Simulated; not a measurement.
# Calculations on TiAs

**1. Relaxation**

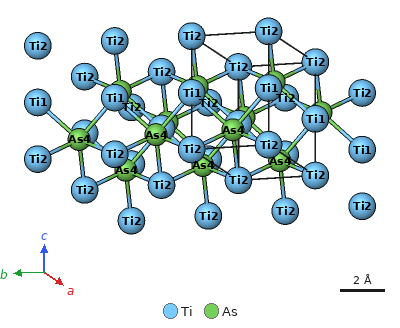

This is the input geometry for a relaxation of solid TiAs (set up in P6_3/mmc). Style: ball-and-stick. Shown: the cell of the calculation, repeated 2 × 3 × 1 with one cell outlined, from a free direction.

Case: volume × 0.97, shape and atoms relaxed.

Method: DFT PBEsol, scalar-relativistic, plane waves, PAW.

Input
```yaml
crystal:
  lattice:
    - [3.5672044274, 0.0, 0.0]
    - [-1.7836022137, 3.0892896546, 0.0]
    - [0.0, 0.0, 6.0163179722]
  atoms:
    - { symbol: Ti, position: [0.0, 0.0, 0.5] }
    - { symbol: Ti, position: [0.0, 0.0, 0.0] }
    - { symbol: As, position: [0.6666666667, 0.3333333333, 0.75] }
    - { symbol: As, position: [0.3333333333, 0.6666666667, 0.25] }
basis:
  ecutwfc: 420
kpoints:
  mp_grid: { grid: [12, 12, 8] }
hamiltonian:
  xc: pbesol
scf:
  occupations: { method: gaussian, width: 0.1 }
output:
  forces: true
  stress: true
  eigenvalues: true
relax:
  adjacent_minimum: "off"
  f_tol: 0.01
  max_steps: 30
  cell: { stress_tol: 0.1, fix: [volume] }
```

Command:
```bash
dft run input.yaml --threads 1 --pin off --max-ram 2560MiB --backend cpu --events-out ev --progress --plain --runs-dir out
```

**Predict the outcome.**

After 1 accepted move (2 points after the start) the energy has fallen by 1.3 meV per cell of the calculation. All forces vanish by symmetry, so only the cell relaxes. Pressure: 4.23 GPa at the start and 4.04 GPa at the end. The SCF was repeated once at an unchanged geometry on a basis and grid sized afresh for the cell, which shifted the energy by less than 0.05 meV per cell of the calculation at most. No atom moves by more than 0.005 Å relative to the cell. The drawn cell changes at constant volume: a = b 3.567 → 3.555 Å (−0.3 %), c 6.016 → 6.058 Å (+0.7 %). Near-neighbour distances that change, for instance: Ti1–Ti2 3.008 → 3.029 Å. The space group stays P6_3/mmc (No. 194). Cost: 37 s on 1 thread of Intel(R) Xeon(R) Platinum 8488C (Sapphire Rapids), on a shared host, peak memory 0.51 GiB.

**2. Relaxation**

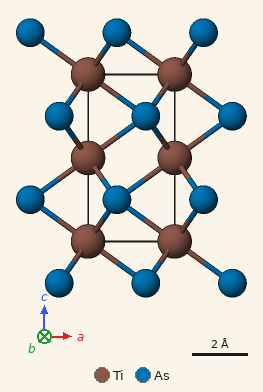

Starting structure of a crystal of TiAs (set up in P6_3/mmc). Style: ball-and-stick. Shown: the cell of the calculation, along the b axis.

Case: volume × 1.06, shape and atoms relaxed.

The calculation used DFT PBEsol, scalar-relativistic, plane waves, PAW.

Input file:
```yaml
crystal:
  lattice:
    - [3.6868798933, 0.0, 0.0]
    - [-1.8434399466, 3.1929316483, 0.0]
    - [0.0, 0.0, 6.1546438856]
  atoms:
    - { symbol: Ti, position: [0.0, 0.0, 0.5] }
    - { symbol: Ti, position: [0.0, 0.0, 0.0] }
    - { symbol: As, position: [0.6666666667, 0.3333333333, 0.75] }
    - { symbol: As, position: [0.3333333333, 0.6666666667, 0.25] }
basis:
  ecutwfc: 420
kpoints:
  mp_grid: { grid: [12, 12, 8] }
hamiltonian:
  xc: pbesol
scf:
  occupations: { method: gaussian, width: 0.1 }
output:
  forces: true
  stress: true
  eigenvalues: true
relax:
  adjacent_minimum: "off"
  f_tol: 0.01
  max_steps: 30
  cell: { stress_tol: 0.1, fix: [volume] }
```

Run as
```bash
dft run input.yaml --threads 1 --pin off --max-ram 2560MiB --backend cpu --events-out ev --progress --plain --runs-dir out
```

**What does the optimiser find from here?**

After 1 accepted move (2 points after the start) the energy has fallen by 0.2 meV per atom. All forces vanish by symmetry, so only the cell relaxes. The pressure goes from −6.56 to −6.44 GPa. At 1 point the geometry stayed and the basis and grid were re-selected for the new cell (energy shift of less than 0.05 meV per atom at most each time). The atoms keep their places relative to the cell (all moves are under 0.005 Å). The drawn cell changes at constant volume: a = b 3.687 → 3.697 Å (+0.3 %), c 6.155 → 6.119 Å (−0.6 %). Among the contacts that change: Ti1–Ti2 3.077 → 3.060 Å. The space group stays P6_3/mmc (No. 194). The run took 30 s on 1 thread of Intel(R) Xeon(R) Platinum 8488C (Sapphire Rapids), on a shared host, peak memory 0.52 GiB.

**3. A change**

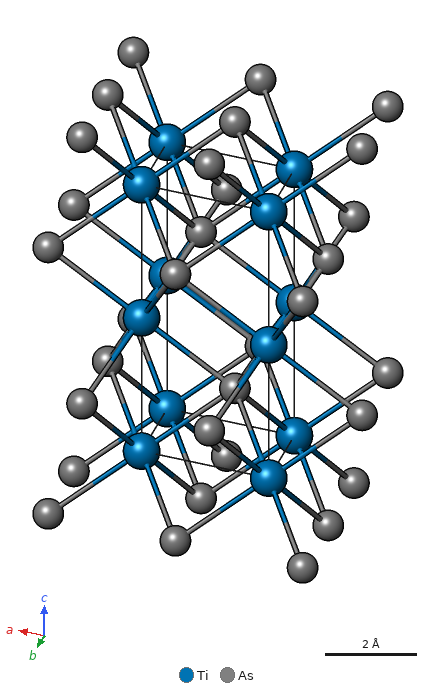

This is solid TiAs (set up in P6_3/mmc). A ball-and-stick model of the cell of the calculation, seen from a free direction.

These are results of an electronic-structure code, DFT PBEsol, scalar-relativistic, plane waves, PAW, not measurements. Set-up: plane-wave cutoff 420 eV; k-point mesh 12 × 12 × 8; occupations gaussian; smearing width 0.1 eV; no spin polarisation.

Now this is done to it. The volume is changed by +6.0 %. The cell's shape and the atoms are relaxed at that volume.

> What does the calculation give for the changed structure?

Cell: a = b 3.604 → 3.697 Å (+2.6 %), c 6.078 → 6.119 Å (+0.7 %). Volume +6.0 %. The atoms keep their places relative to the cell (all moves are under 0.005 Å). Near-neighbour distances before and after: As–Ti 2.576 → 2.626 Å. The space group stays P6_3/mmc (No. 194). Energy change: +21.8 meV per atom. The pressure goes from 0.0 to −6.4 GPa.

Drawn alike, the variant:

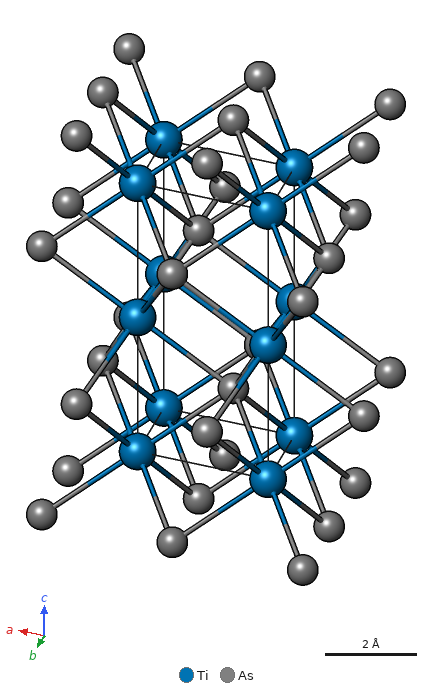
